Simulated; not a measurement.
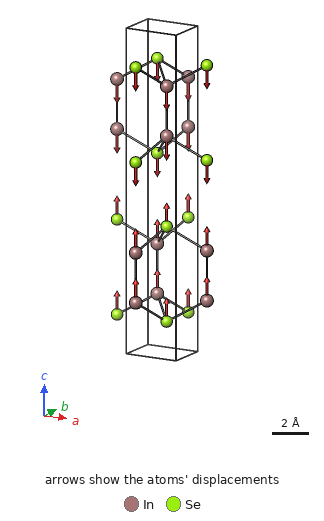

Lattice vibrations of solid InSe, space group P6₃/mmc (No. 194), at the zone centre. The optical levels lie at 5 (×2), 11, 36 (×2), 37 (×2), 100, 100, 160 (×4), 164 (×4), 183, 188, 215 (×2) cm⁻¹. One mode is drawn. The red arrows give the relative displacements of the atoms. The picture is a ball-and-stick view of the cell of the calculation, seen slightly off an axis.

Method: DFT PBE, scalar-relativistic, plane waves, PAW. Set-up: plane-wave cutoff 420 eV; k-point mesh 12 × 12 × 2; occupations gaussian; smearing width 0.05 eV; no spin polarisation.

Frequencies are those without the non-analytic (LO–TO) term.

Question: To which level does it belong?

Answer: The level at 11 cm⁻¹. This is the B₁g mode, optical level 2 of 11, counted from below, silent by symmetry (neither infrared- nor Raman-active). All motion is along c; whole layers move rigidly against one another; the kinetic energy is shared as In 59 %, Se 41 %. The frequency is so near zero that its sign isn't certain.

Limits of the set-up: without a dispersion correction the spacing of layers or molecules that only dispersion holds together is unreliable.

Timing: a run of the PBE phonon calculation behind this took 7.2 min (wall time) on 2 threads of Intel Xeon at 2.5 GHz (Skylake/Cascade Lake), with a peak memory of 1.5 GiB. The command was `dft run input.yaml --threads 2 --pin off --max-ram 5120MiB --backend cpu --events-out ev --progress --plain --runs-dir out`. The host was shared, and the program was a development build.
